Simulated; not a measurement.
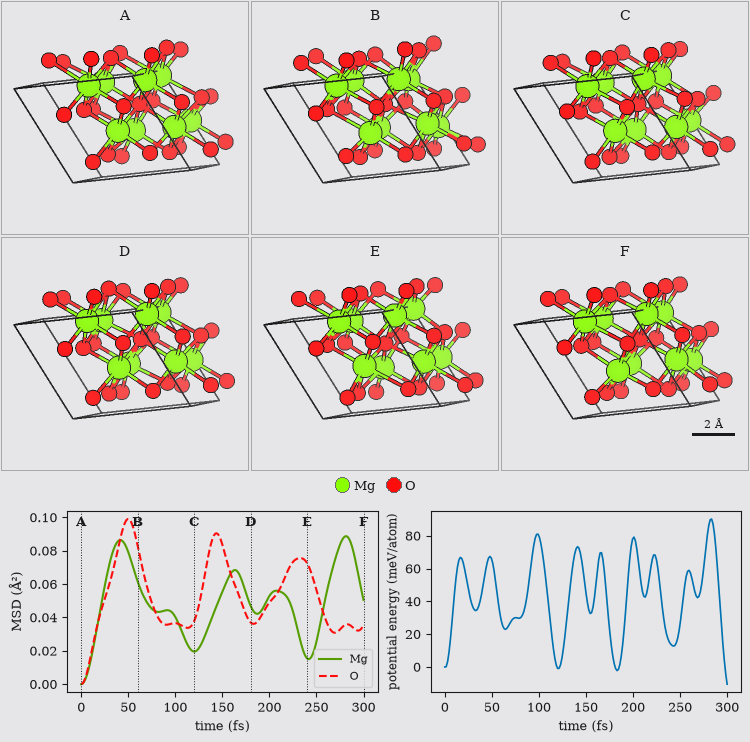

First-principles dynamics of a 16-atom cell of MgO, 300 fs long. It starts from the last geometry of an earlier run, with fresh velocities. Frames (A at 0 fs, B at 60 fs, C at 120 fs, D at 180 fs, E at 240 fs, F at 300 fs) and the history of the run. The picture is a ball-and-stick view of the reduced simulation cell, seen from a free direction. Bonds to atoms that aren't drawn are left out. Lengths and directions refer to the drawn axes.

Method: DFT PBE-D3(BJ), scalar-relativistic, plane waves, PAW. Set-up: plane-wave cutoff 420 eV; k-point mesh 2 × 2 × 2; Fermi-Dirac smearing 0.05 eV; low-accuracy preset; constant energy (NVE); velocities drawn for 1440 K; time step 1.5 fs.

Q: What happens in this trajectory?

A: The mean temperature in the second half is 1159 K (standard deviation 199 K). The potential energy in the second half lies on average 43.5 meV per atom above the first frame. In the second half of the run the atoms are, in the root-mean-square, this far from where they began (common drift taken out): Mg 0.23 Å, O 0.23 Å. That is small against the typical shortest distance between atoms in the first frame, about 2.0 Å: the atoms vibrate about their sites and the arrangement holds. The total energy stays between 0 and 12 meV per atom of its start. A straight-line fit has a slope that amounts to +12 meV per atom over 300 fs (8.5 % of the mean kinetic energy), and the ripple about it is 1.3 % of the kinetic energy's fluctuation. That is tolerable for a short run, though not tight (an offset or drift over 2 % of the kinetic energy, or a ripple over 7 %). The self-consistency threshold is loose, so the forces are noisy.

Limits of the set-up: the program's low-accuracy preset was used.

Cost: 5.1 min on 1 thread of Arm Neoverse V2, with other jobs on the host, peak memory 0.45 GiB.
